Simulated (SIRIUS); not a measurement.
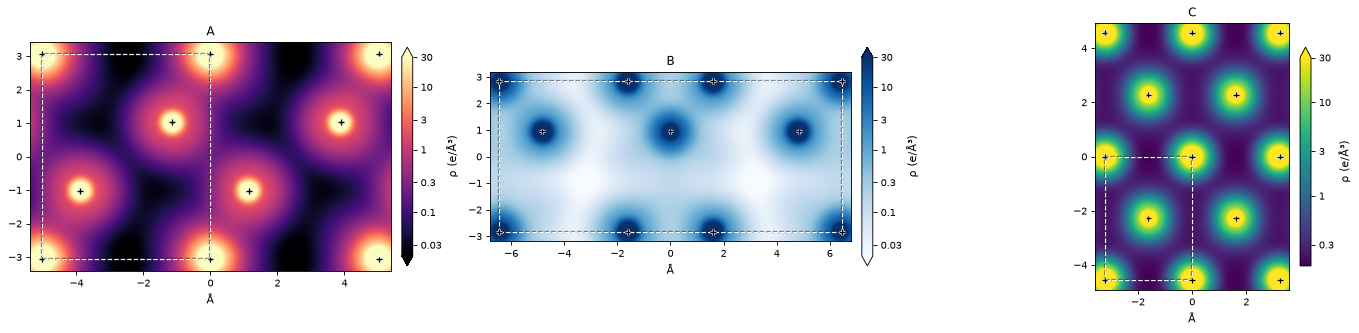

The electron density of 3 systems, each on a plane through atoms (crosses mark nuclei in the plane).

Theory: Kohn-Sham DFT of a periodic cell, PBE, all-electron FP-LAPW (SIRIUS 7.12.0).

System 1: PtS2, the (110) plane of the conventional cell. Space group P-3m1; not relaxed (largest force 1.2 eV/Å).

```yaml
crystal:
  lattice:
    - [3.54320, 0.00000, 0.00000]
    - [-1.77160, 3.06850, 0.00000]
    - [0.00000, 0.00000, 5.03880]
  atoms:
    - { symbol: Pt, position: [0.00000, 0.00000, 0.00000] }
    - { symbol: S, position: [0.66667, 0.33333, 0.77300] }
    - { symbol: S, position: [0.33333, 0.66667, 0.22700] }
```

System 2: HfRu, the (011) plane of the conventional cell. Space group Pm-3m.

System 3: MoSe2, the (110) plane of the conventional cell. Space group P6₃/mmc; not relaxed (largest force 1.1 eV/Å).

```
Mo Se
1.0
     3.28800    0.00000    0.00000
    -1.64400    2.84749    0.00000
     0.00000    0.00000   12.90000
Mo Se
2 4
Cartesian
  1.6440 0.9492 9.6750
  0.0000 1.8983 3.2250
  1.6440 0.9492 4.8375
  0.0000 1.8983 11.2875
  1.6440 0.9492 1.6125
  0.0000 1.8983 8.0625
```

Which map belongs to which system?

Panel A is system 1, PtS2: the plane holds Pt and S. Pt–S (2.34 Å): ρ is about 0.72 e/Å³ halfway. Panel B is system 3, MoSe2: the plane holds Mo and Se. Mo–Se (2.49 Å): ρ is about 0.56 e/Å³ halfway. Panel C is system 2, HfRu: the plane holds Hf and Ru. Hf–Ru (2.80 Å): ρ at the midpoint is about 0.31 e/Å³.

Wall times: PBE single point (2 runs, 2 to 3 atoms), 96 s to 3.9 min each; PBE band structure (6 atoms), 13 min. They ran on one thread of Arm Neoverse V1 or Arm Neoverse V2. This isn't a like-for-like benchmark. The hosts were shared with other jobs, which can slow a run.
